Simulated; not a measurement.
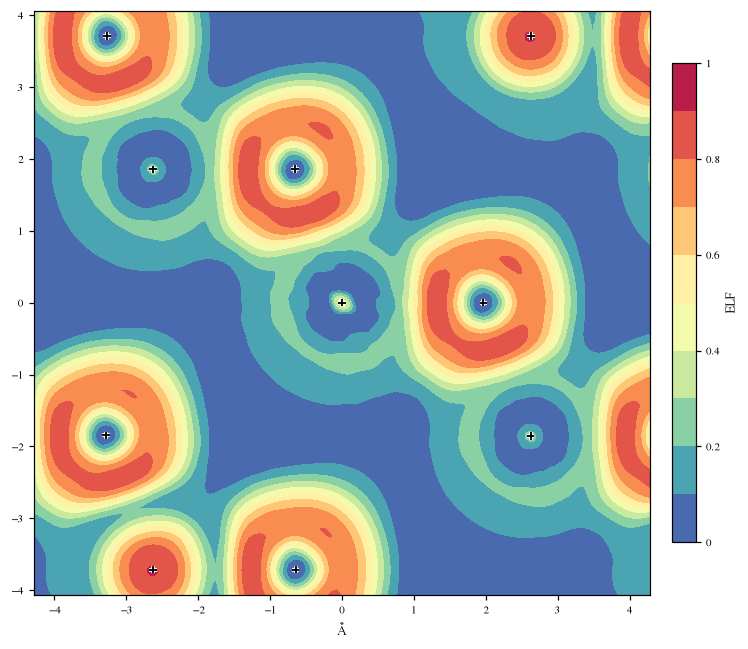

The electron localisation function on a plane through atoms (crosses mark nuclei in the plane).

Theory: DFT PBE, scalar-relativistic, plane waves, PAW.

Candidates:
A. PtS₂, a = 6.14 Å, b = 3.85 Å, c = 5.04 Å, α = 90.00°, β = 90.00°, γ = 90.00°. Space group C2/m; changed on purpose from its base cell (strain +0.0875 x Voigt [1, 0, 0, 0, 0, 0], atoms carried along); not relaxed (largest force 1.0 eV/Å); computed pressure about −8 GPa in this cell.
B. MnGa₁₅N₁₆ (cell with a defect), a = 7.88 Å, b = 7.88 Å, c = 7.88 Å, α = 109.47°, β = 109.47°, γ = 109.47°. Spin-polarised.

**Which system is this?**

Candidate B: MnGa₁₅N₁₆ on the (010) plane of the calculation cell, which holds Mn, Ga and N. Ga–N (1.97 Å): the ELF peaks at about 0.85 in the valence shell of N, 0.7 Å from its nucleus, and is about 0.45 at the midpoint. Mn–N (1.98 Å): the ELF peaks at about 0.85 in the valence shell of N, 0.6 Å from its nucleus, and is about 0.30 at the midpoint.

Wall-clock times: PBE single point (3 atoms), 18 s on one thread of AMD EPYC 7R43 (Zen 3); PBE relaxation (32 atoms), 38 s on 4 threads of Arm Neoverse V1. Each time covers all that its run computed. The hosts were shared with other jobs. The program was a development build.
